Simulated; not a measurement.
A structure file:

Space group Fm-3m (No. 225). a = 4.923 Å, b = 4.923 Å, c = 4.923 Å, α = 90.00°, β = 90.00°, γ = 90.00°
```
atom  site  symmetry       x       y       z
  Pa    4b      m-3m  0.5000  0.0000  0.0000
   O    4a      m-3m  0.0000  0.0000  0.0000
```

Q: Characterise the structure given above.

A: Composition: PaO. Space group Fm-3m (No. 225), lattice face-centred cubic. In terms of structure types, this is rock salt (NaCl type). With Z = 4, the cell contains 4 Pa, 4 O. The polyhedra are PaO6 octahedra; they share corners and edges. The neighbours of Pa are six O in an octahedral arrangement at 2.46 Å. O sits among six Pa in an octahedral arrangement at 2.46 Å. The bonds build a three-dimensional framework.

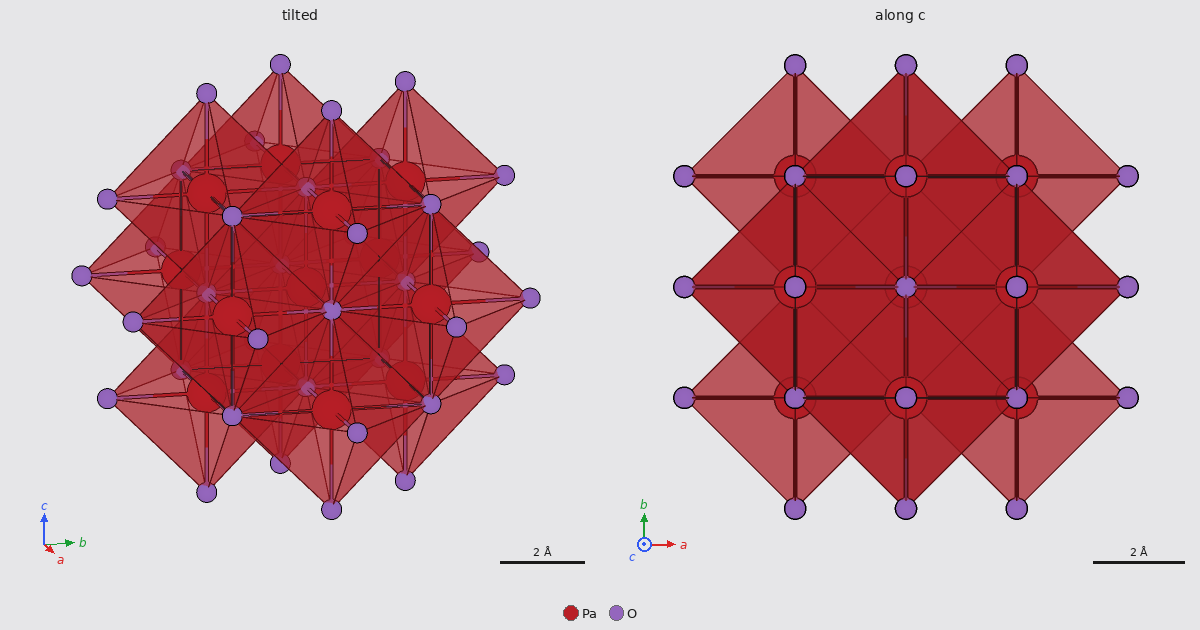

An orthographic polyhedral view of the structure, slightly off an axis and along the c axis. The lines enclose the conventional unit cell; boundary atoms appear with their images. Some atoms of the next cells are drawn as well.

Source of the structure: a structure as deposited in the Crystallography Open Database. Earlier steps of the study may have refined or changed the cell and positions. It was run through an electronic-structure code as a DFT input.

Timing: the run behind this (2 atoms in its input) took 63 s of wall time on one thread (processor not recorded). The program was a development build.
